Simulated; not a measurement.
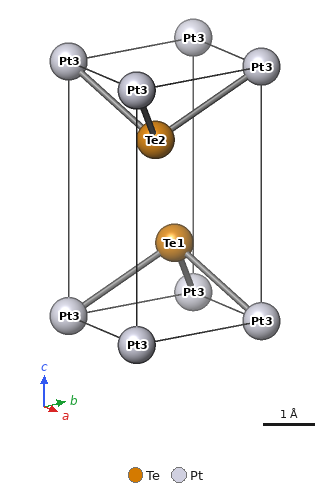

**Figure 1.** The structure (ball-and-stick view of the cell of the calculation, seen slightly off an axis; atoms are numbered from 1 in the order of the input). Near neighbours in the crystal (not all of them lie inside the picture): Te has 3 Pt at 2.60 Å; Pt has 6 Te at 2.60 Å.

**Run report: PtTe$_{2}$, single-point calculation**

System: PtTe$_{2}$ (P-3m1, 3 atoms in the cell).
Method: DFT, LDA, plane waves, PAW, PAW set soft_1, Ueff = 4 eV on Te f.

The structure derives from an entry of the Crystallography Open Database.

**Input file**
```yaml
crystal:
  lattice:
    - [3.8574927574, 0.0, 0.0]
    - [-1.9287463787, 3.3406867228, 0.0]
    - [0.0, 0.0, 5.0857184513]
  atoms:
    - { symbol: Te, position: [0.3333333333, 0.6666666667, 0.2633098781] }
    - { symbol: Te, position: [0.6666666667, 0.3333333333, 0.7366901219] }
    - { symbol: Pt, position: [0.0, 0.0, 0.0] }
basis:
  ecutwfc: 420
kpoints:
  mp_grid: { grid: [12, 12, 10] }
hamiltonian:
  xc: lda
  pseudopotentials: { kind: paw, paw: { folder: soft_1 } }
  hubbard: { sites: [{ species: Te, l: f, u_eff: 4.0 }] }
scf:
  occupations: { method: gaussian, width: 0.15 }
  max_iter: 100
output:
  forces: true
  eigenvalues: true
  stress: true
```

Run on 1 thread of Arm Neoverse N1, 98 GiB of memory available, shared host.

Launch command:
```bash
dft run input.yaml --threads 1 --pin off --max-ram 2048MiB --backend cpu --events-out ev --progress --plain --runs-dir out
```

**The program's output**
```
Error: inconsistent input (hamiltonian.hubbard.sites[].l, hamiltonian.hubbard.sites[].shell): the file of Te doesn't list 4f, and it can't be added: PBE doesn't bind the shell 4f of the free atom, whose level lies at +1.11 eV. Type an atom or ion with it (hamiltonian.pseudopotentials.projection_atoms), take another file or name another shell
```

**What the run reported**

| quantity | value |
| --- | --- |
| outcome | refused by the program |
| space group (tolerance 0.01 Å) | P-3m1 (164) |

**What went wrong**

The input was spoiled on purpose: a U on a shell that isn't there (`hamiltonian.hubbard`). The program refused the input: “inconsistent input (hamiltonian.hubbard.sites[].l, hamiltonian.hubbard.sites[].shell): the file of Te doesn't list 4f, and it can't be added: PBE doesn't bind the shell 4f of the free atom, whose level lies at +1.11 eV …”

The run behind this (3 atoms in its input) lasted 0.46 s of wall time on one thread of Arm Neoverse N1. The machine was shared, and the program was a development build.
